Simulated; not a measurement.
Consider Cs.

```cif
data_structure
_symmetry_space_group_name_H-M 'P 1'
_symmetry_Int_Tables_number 1
_cell_length_a 5.1207
_cell_length_b 8.4871
_cell_length_c 5.1207
_cell_angle_alpha 90.000
_cell_angle_beta 120.000
_cell_angle_gamma 90.000
_cell_volume 192.73
loop_
_atom_site_label
_atom_site_type_symbol
_atom_site_fract_x
_atom_site_fract_y
_atom_site_fract_z
_atom_site_occupancy
Cs1 Cs 0.38286 0.25000 0.53137 1
Cs2 Cs 0.61714 0.75000 0.46863 1
```

Space group P2₁/m; a cell that goes back to a database of computed crystals (as listed there, or changed since), not necessarily the ambient phase.

Level of theory: DFT LDA, scalar-relativistic, plane waves, PAW.

**Predict the valence pseudo-density and electron localisation function between the atoms.**

Cs–Cs (4.46 Å): ρ at the midpoint is about 0.02 e/Å³; the ELF is about 0.05 at the midpoint (no localised pair shows between them).

**Does the calculation make it a metal, or give it a gap?**

It is gapless in this calculation (a metal or semimetal).

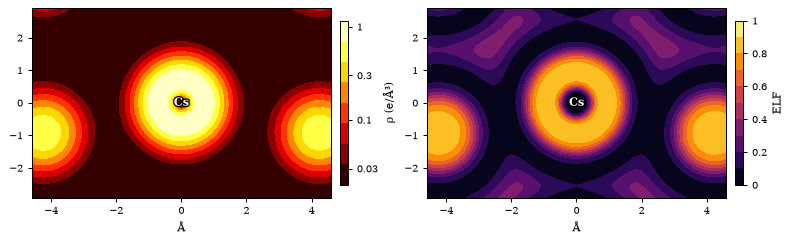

Computed valence pseudo-density and electron localisation function on the (100) plane of the conventional cell, in this order. 

In a PAW calculation such maps are meaningful between the atoms, not at the nuclei.

The LDA single point behind this (2 atoms in its input) took 1.7 min of wall time on one thread of Arm Neoverse N1, with a peak memory of 0.83 GiB. The command was `dft run input.yaml --threads 1 --pin off --max-ram 2048MiB --backend cpu --events-out ev --progress --plain --runs-dir out`. The host was shared, and the program was a development build.
